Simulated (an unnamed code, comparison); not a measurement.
System: ZrP₂, space group Pnma (No. 62).

How it was computed, with the unnamed code: density functional and related methods for the ideal system with static nuclei, beside a published experiment.

method LDA; wave cutoff 420 eV; k mesh 6x10x4.

The measurement: powder XRD; bulk crystal.

What does the calculation give for the comparison of calculated and measured values of the lattice constant? The cases: a; b; c.

The mean deviation, computed less measured, is −0.077 Å and the mean absolute deviation 0.077 Å; every computed value is too low. The largest miss is that of a: 6.379 computed against 6.493 Å measured. The values, computed (measured): a 6.379 (6.493); b 3.461 (3.512); c 8.676 (8.743).

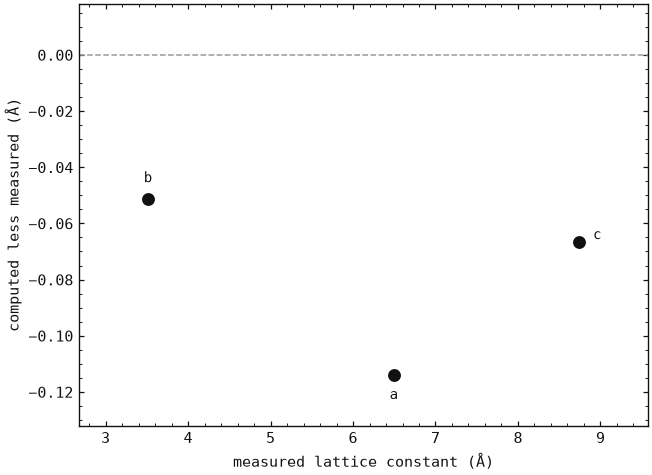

The deviations are plotted against the measured values.

Notes kept with the whole set of runs made for this paper; some concern runs or levels that aren't shown here:
- Plain PBE (with or without D3, U or spin-orbit coupling) is not among the levels shown.
- r2SCAN is not among the levels shown.

Cost: 4 of the runs behind this (unnamed code; inputs of 12 atoms) took 4.8 s to 4.3 min of wall time each, on 4 threads of Arm Neoverse V2 or Intel Xeon at 2.5 GHz (Skylake/Cascade Lake). The hosts were shared, and the unnamed code was a development build.
